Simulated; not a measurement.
# MnAlGe: what the fields show

```
Mn Al Ge
1.0
     3.97413    0.00000    0.00000
     0.00000    3.97413    0.00000
     0.00000    0.00000    6.00920
Mn Al Ge
2 2 2
Direct
  0.00000 0.00000 0.00000
  0.50000 0.50000 0.00000
  0.50000 0.00000 0.70661
  0.00000 0.50000 0.29339
  0.50000 0.00000 0.27341
  0.00000 0.50000 0.72659
```

Space group P4/nmm; changed on purpose from its base cell (volume × 1.10, shape and atoms relaxed); computed pressure about −10 GPa in this cell; spin-polarised.

Method: DFT PBEsol, scalar-relativistic, plane waves, PAW.

Core electrons are frozen (PAW), and the valence fields are smoothed inside the atomic spheres.

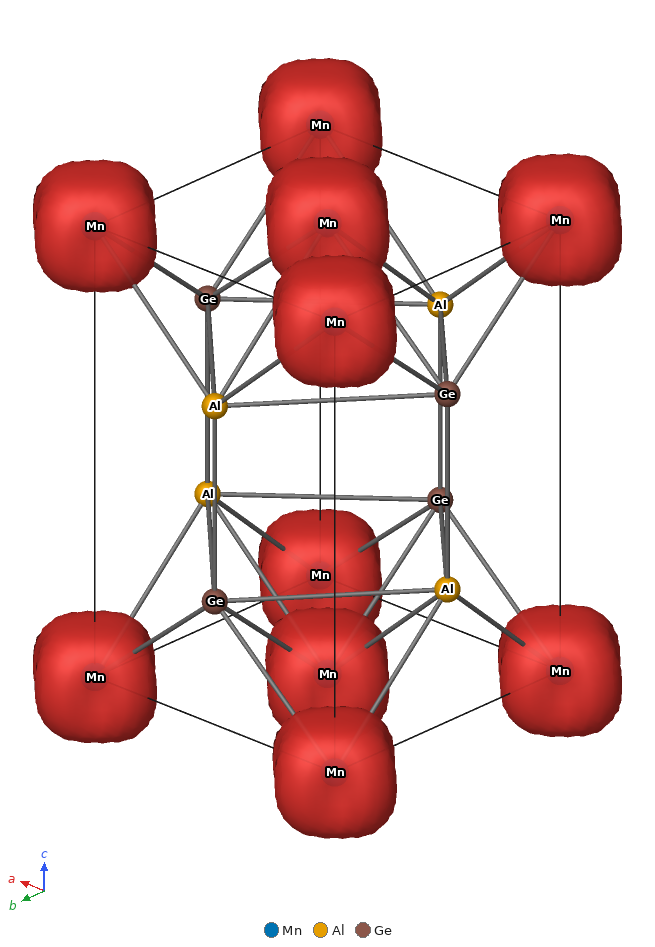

Figure 1. Isosurface of the spin density at +0.2 e/Å³ (red), seen at an oblique angle. Sticks mark near contacts.

### Where is the spin, and how is it ordered?

The spin density sits on Mn: +2.1 μB (×2) in one cell of 6 atoms, with smaller moments on other sites: Ge (up to −0.06 μB): parallel moments (a ferromagnetic arrangement) in this solution. The cell of the calculation (6 atoms) carries 4.1 μB of net spin moment.

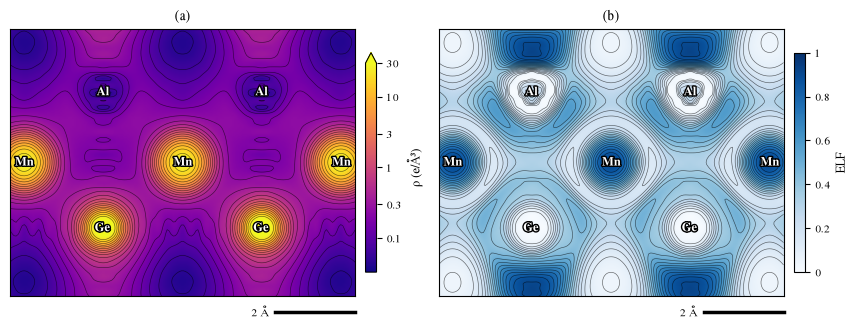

Figure 2. (a) valence pseudo-density; (b) ELF on the (010) plane of the conventional cell.

### What does the map show?

- The plane passes through Mn, Al and Ge nuclei.
- Mn–Ge (2.58 Å): the density is about 0.33 e/Å³ at the midpoint; the ELF is about 0.35 at the midpoint.
- Mn–Al (2.66 Å): the density is about 0.25 e/Å³ at the midpoint; the ELF is about 0.40 at the midpoint.
- Between the atoms the lowest density in this plane is 0.04 e/Å³.
- The features right at Mn lie inside the PAW spheres, where the map follows smoothed inner orbitals and isn't to be read closely.

### Metal or insulator at this level of theory?

It has no gap at the Fermi level in this calculation.

Timing: the PBEsol fixed-volume relaxation behind this (6 atoms in its input) needed 5.4 min of wall time on one thread of Arm Neoverse N1, with a peak memory of 0.73 GiB. Command: `dft run input.yaml --threads 1 --pin off --max-ram 2560MiB --backend cpu --events-out ev --progress --plain --runs-dir out`. The host was shared with other jobs. The program was a development build.
